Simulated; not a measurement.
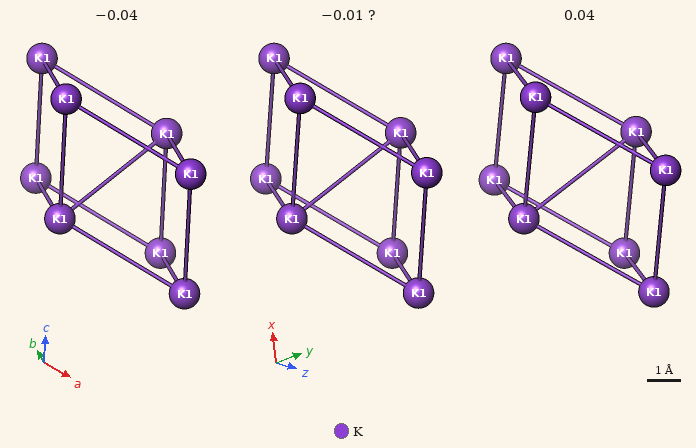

A scan of a crystal of K (Im-3m): the cell is strained along y alone, with the atoms kept at their fractional coordinates. x, y and z are the Cartesian axes of the input. The picture is a ball-and-stick view of the cell of the calculation, seen slightly off an axis.

Computed with DFT PBE, scalar-relativistic, plane waves, PAW. Set-up: plane-wave cutoff 420 eV; k-point mesh 14 × 14 × 14; occupations gaussian; smearing width 0.15 eV; no spin polarisation. Energies (free energies at the smearing named) are counted from the cell as listed in its source, which wasn't relaxed.

| strain | energy change (meV/atom) |
| --- | --- |
| −0.040 | 3.64 |
| −0.030 | 2.37 |
| −0.020 | 1.36 |
| −0.010 | ? |
| 0.000 | 0.00 |
| 0.010 | −0.36 |
| 0.020 | −0.54 |
| 0.030 | −0.53 |
| 0.035 | −0.47 |
| 0.040 | −0.37 |

### Estimate the missing energy from the other rows, and compare with the calculation.

A straight line between the two neighbours gives 0.68 meV/atom. A cubic through the four nearest rows (−0.030, −0.020, 0.000, 0.010) gives, with Lagrange weights, (−0.1667)(2.37) + (0.6667)(1.36) + (0.6667)(0.00) + (−0.1667)(−0.36) = 0.57 meV/atom. The calculation gives 0.57 meV/atom, so the cubic is right to the digits shown and the straight line 0.11 meV/atom too high, as the curve bends upwards here.

The whole profile:

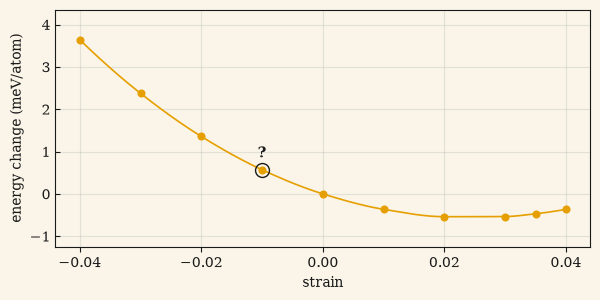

Cost: 10 of the runs behind this (PBE single point) took 5.1 to 13 s of wall time each (median 12 s), on one thread of Arm Neoverse N1. Launch command: `dft run input.yaml --threads 1 --pin off --max-ram 2560MiB --backend cpu --events-out ev --progress --plain --runs-dir out`. The hosts were shared, so the times are rough. The program was a development build.
